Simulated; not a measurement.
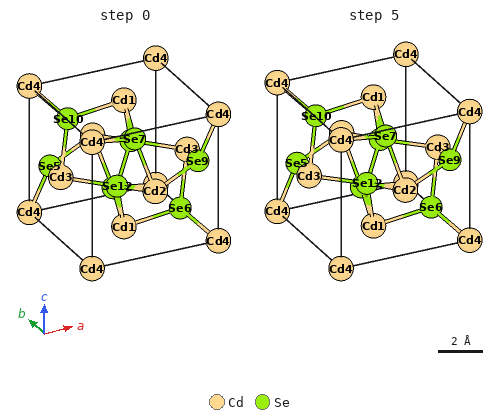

The structure of solid CdSe₂ (a generated structure, set up in Pa-3) before (left) and after (right) a relaxation, at one scale.

A ball-and-stick model of the cell of the calculation, seen from a free direction.

Case: Zn → Cd on all its sites, cell and atoms relaxed.

These are results of DFT r2SCAN, scalar-relativistic, plane waves, PAW, not measurements.

Input
```yaml
crystal:
  lattice:
    - [6.5597310569, 0.0, 0.0]
    - [0.0, 6.5597310569, 0.0]
    - [0.0, 0.0, 6.5597310569]
  atoms:
    - { symbol: Cd, position: [0.5, 0.5, 0.0] }
    - { symbol: Cd, position: [0.5, 0.0, 0.5] }
    - { symbol: Cd, position: [0.0, 0.5, 0.5] }
    - { symbol: Cd, position: [0.0, 0.0, 0.0] }
    - { symbol: Se, position: [0.1083085854, 0.8916914146, 0.3916914146] }
    - { symbol: Se, position: [0.8916914146, 0.3916914146, 0.1083085854] }
    - { symbol: Se, position: [0.3916914146, 0.1083085854, 0.8916914146] }
    - { symbol: Se, position: [0.6083085854, 0.6083085854, 0.6083085854] }
    - { symbol: Se, position: [0.8916914146, 0.1083085854, 0.6083085854] }
    - { symbol: Se, position: [0.1083085854, 0.6083085854, 0.8916914146] }
    - { symbol: Se, position: [0.6083085854, 0.8916914146, 0.1083085854] }
    - { symbol: Se, position: [0.3916914146, 0.3916914146, 0.3916914146] }
basis:
  ecutwfc: 500
kpoints:
  mp_grid: { grid: [4, 4, 4] }
hamiltonian:
  xc: r2scan
scf:
  occupations: { method: gaussian, width: 0.02 }
output:
  forces: true
  stress: true
  eigenvalues: true
relax:
  adjacent_minimum: "off"
  f_tol: 0.01
  max_steps: 60
  cell: { stress_tol: 0.1 }
```

Launched with:
```bash
dft run input.yaml --threads 2 --pin off --max-ram 5120MiB --backend cpu --events-out ev --progress --plain --runs-dir out
```

**Summarise the run.**

The energy falls by 31.8 meV per atom in 4 accepted moves (5 points after the start). Largest force component: 0.55 eV/Å at the start, 0.00067 eV/Å at the end. Pressure: 2.53 GPa at the start and 0.01 GPa at the end. At 1 point the geometry stayed and the basis and grid were re-selected for the new cell (energy shift of 0.3 meV per atom at most each time). The largest moves relative to the cell, 0.067 Å, are those of 8 atoms (Se5, Se6, Se7, Se8 and others). Se12 goes along [1 1 1]. Cd stays in place. The drawn cell changes as follows: a = b = c 6.560 → 6.679 Å (+1.8 %); the volume changes by +5.6 %. Some distances before and after: Se5–Se9 2.461 → 2.371 Å, Cd1–Se10 2.759 → 2.826 Å. The space group stays Pa-3 (No. 205).

The r2SCAN cell relaxation behind this (12 atoms in its input) took 2.4 min of wall time on 2 threads of Intel Xeon Platinum 8259CL (Skylake/Cascade Lake), with a peak memory of 1.5 GiB. The host was shared, and the program was a development build.
